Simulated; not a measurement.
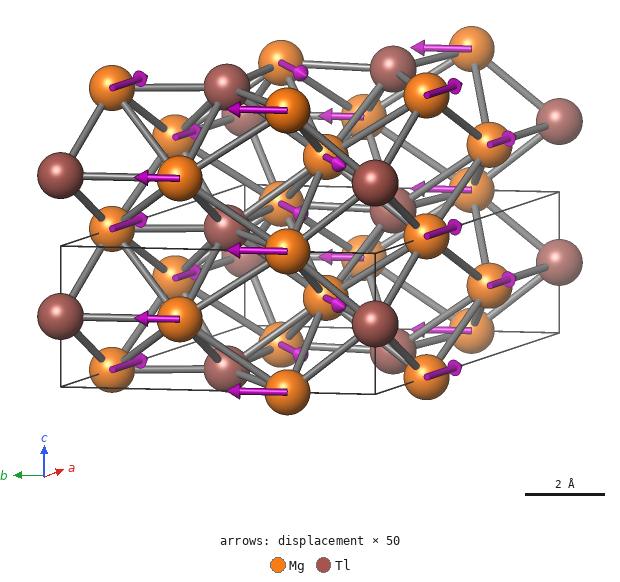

A relaxation of crystalline Mg₂Tl (built on the database_189 type). The starting structure is drawn; purple arrows show the displacements (the part carried along by the change of the cell is left out), 50 times their true length.

Style: ball-and-stick. Shown: the cell of the calculation, repeated 1 × 1 × 2 with one cell outlined, from a free direction.

Case: structure listed in a database for this formula (P-62m, No. 189).

Theory: DFT PBE, scalar-relativistic, plane waves, PAW.

Input
```yaml
crystal:
  lattice:
    - [8.0550381139, 0.0, 0.0]
    - [-4.027519057, 6.9758676351, 0.0]
    - [0.0, 0.0, 3.69830434]
  atoms:
    - { symbol: Mg, position: [0.27900742, 0.0, 0.0] }
    - { symbol: Mg, position: [0.378582, 0.378582, 0.5] }
    - { symbol: Mg, position: [0.0, 0.27900742, 0.0] }
    - { symbol: Mg, position: [0.621418, 0.0, 0.5] }
    - { symbol: Mg, position: [0.0, 0.621418, 0.5] }
    - { symbol: Mg, position: [0.72099258, 0.72099258, 0.0] }
    - { symbol: Tl, position: [0.33333333, 0.66666667, 0.0] }
    - { symbol: Tl, position: [0.0, 0.0, 0.5] }
    - { symbol: Tl, position: [0.66666667, 0.33333333, 0.0] }
basis:
  ecutwfc: 420
kpoints:
  mp_grid: { grid: [6, 6, 10] }
hamiltonian:
  xc: pbe
scf:
  occupations: { method: gaussian, width: 0.1 }
output:
  forces: true
  stress: true
  eigenvalues: true
relax:
  adjacent_minimum: "off"
  f_tol: 0.01
  max_steps: 80
  cell: { stress_tol: 0.05 }
```

Launched with:
```bash
dft run input.yaml --threads 1 --pin off --max-ram 2560MiB --backend cpu --events-out ev --progress --plain --runs-dir out
```

**Which element moves most?**

Magnesium: up to 0.032 Å, against 0.000 Å for thallium.

**What happened in the run?**

The largest moves relative to the cell, 0.032 Å, are those of Mg1, Mg3 and Mg6. Mg1 goes along +a. Tl stays in place. Cell: a = b 8.055 → 8.219 Å (+2.0 %), c 3.698 → 3.695 Å (−0.1 %). Volume +4.0 %. Some distances before and after: Mg1–Tl8 2.910 → 2.970 Å, Mg2–Tl7 3.128 → 3.176 Å, Mg1–Tl7 2.928 → 2.969 Å, Mg1–Mg4 3.321 → 3.360 Å. The space group stays P-62m (No. 189). After 3 accepted moves (4 points after the start) the energy has fallen by 5.5 meV per atom. The largest force component goes from 0.05 to 0.00075 eV/Å. Pressure: 1.64 GPa at the start and 0.00 GPa at the end. At 1 point the geometry stayed and the basis and grid were re-selected for the new cell (energy shift of 0.1 meV per atom at most each time). The run took 3 min on 1 thread of Intel(R) Xeon(R) Platinum 8488C (Sapphire Rapids), with other jobs on the host, peak memory 0.69 GiB.
